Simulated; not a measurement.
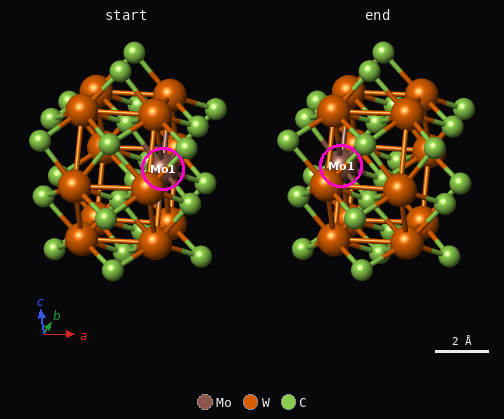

The two relaxed end points of a path for a defect cell of composition MoW6C8 (15 atoms in the cell). A ball-and-stick model of the atoms within 5.0 Å of the middle of the path, seen slightly off an axis. The moving atom is ringed, with any periodic copies. Bonds to atoms that aren't drawn are left out.

All numbers below come from DFT PBEsol, scalar-relativistic, plane waves, PAW.

Input file:
```yaml
crystal:
  lattice:
    - [0.0, 0.0, -5.6555137123]
    - [-2.8984787826, -5.020312516, 0.0]
    - [-2.8984787825, 5.0203125161, 0.0]
  atoms:
    - { symbol: Mo, position: [0.5, 0.5, 0.5] }
    - { symbol: W, position: [0.5, 0.4993231601, -0.00033842] }
    - { symbol: W, position: [1.0, 0.5097433987, 0.0048716993] }
    - { symbol: W, position: [0.5, 1.00033842, 0.5006768399] }
    - { symbol: W, position: [1.0, 0.9951283007, 0.4902566013] }
    - { symbol: W, position: [0.5, 1.00033842, -0.00033842] }
    - { symbol: W, position: [1.0, 0.9951283007, 0.0048716993] }
    - { symbol: C, position: [0.2368599327, 0.1666666667, 0.8333333333] }
    - { symbol: C, position: [0.7631400673, 0.1666666667, 0.8333333333] }
    - { symbol: C, position: [0.2598412884, 0.1502876006, 0.3251438003] }
    - { symbol: C, position: [0.7401587116, 0.1502876006, 0.3251438003] }
    - { symbol: C, position: [0.2598412884, 0.6748561997, 0.8497123994] }
    - { symbol: C, position: [0.7401587116, 0.6748561997, 0.8497123994] }
    - { symbol: C, position: [0.2598412884, 0.6748561997, 0.3251438003] }
    - { symbol: C, position: [0.7401587116, 0.6748561997, 0.3251438003] }
basis:
  ecutwfc: 420
  xc_grid: 2
kpoints:
  mp_grid: { grid: [4, 5, 5], shift: [0.5, 0.0, 0.0] }
hamiltonian:
  xc: pbesol
scf:
  occupations: { method: gaussian, width: 0.1 }
output:
  forces: true
neb:
  images: 3
  f_tol: 0.05
  max_iterations: 70
  order_check: false
  final_atoms:
    - { symbol: Mo, position: [0.0, 0.5, 0.5] }
    - { symbol: W, position: [0.5, 0.5097433986, 0.0048716993] }
    - { symbol: W, position: [1.0, 0.4993231595, -0.0003384202] }
    - { symbol: W, position: [0.5, 0.9951283007, 0.4902566014] }
    - { symbol: W, position: [1.0, 1.0003384202, 0.5006768405] }
    - { symbol: W, position: [0.5, 0.9951283007, 0.0048716993] }
    - { symbol: W, position: [1.0, 1.0003384202, -0.0003384202] }
    - { symbol: C, position: [0.2631400632, 0.1666666667, 0.8333333333] }
    - { symbol: C, position: [0.7368599368, 0.1666666667, 0.8333333333] }
    - { symbol: C, position: [0.2401587109, 0.1502876013, 0.3251438006] }
    - { symbol: C, position: [0.7598412891, 0.1502876013, 0.3251438006] }
    - { symbol: C, position: [0.2401587109, 0.6748561994, 0.8497123987] }
    - { symbol: C, position: [0.7598412891, 0.6748561994, 0.8497123987] }
    - { symbol: C, position: [0.2401587109, 0.6748561994, 0.3251438006] }
    - { symbol: C, position: [0.7598412891, 0.6748561994, 0.3251438006] }
```

Command:
```bash
dft run input.yaml --threads 4 --pin off --max-ram 8192MiB --backend cpu --events-out ev --progress --plain --runs-dir out
```

### What barrier does the band find between them, and by what path?

The barrier is about 2.90 eV in both directions, with image 2 at the top; the ends have the same energy. The Mo atom travels furthest, 2.83 Å from end to end, along −a, on a straight line. At the highest image its nearest neighbour (C) is 1.93 Å away, against 2.22 Å at the start, and the surrounding atoms stand up to 0.17 Å off the mean of their end positions. The band converged in 8 iterations, with a climbing image at the top.

Energies of the converged images:

```json
{"image": "0", "path (Å)": "0.00", "E (eV)": "0.000"}
{"image": "1", "path (Å)": "0.67", "E (eV)": "1.929"}
{"image": "2", "path (Å)": "1.34", "E (eV)": "2.901"}
{"image": "3", "path (Å)": "2.11", "E (eV)": "2.272"}
{"image": "4", "path (Å)": "2.87", "E (eV)": "0.000"}
```

The geometry at the top of the path:

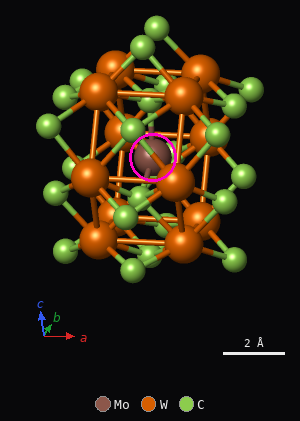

Limits of the set-up: the periodic images lie only 5.7 Å apart, so the values are limited by the cell's size.

The run took 4 min on 4 threads of Intel(R) Xeon(R) 6975P-C (Granite Rapids), on a shared host, peak memory 2.2 GiB.
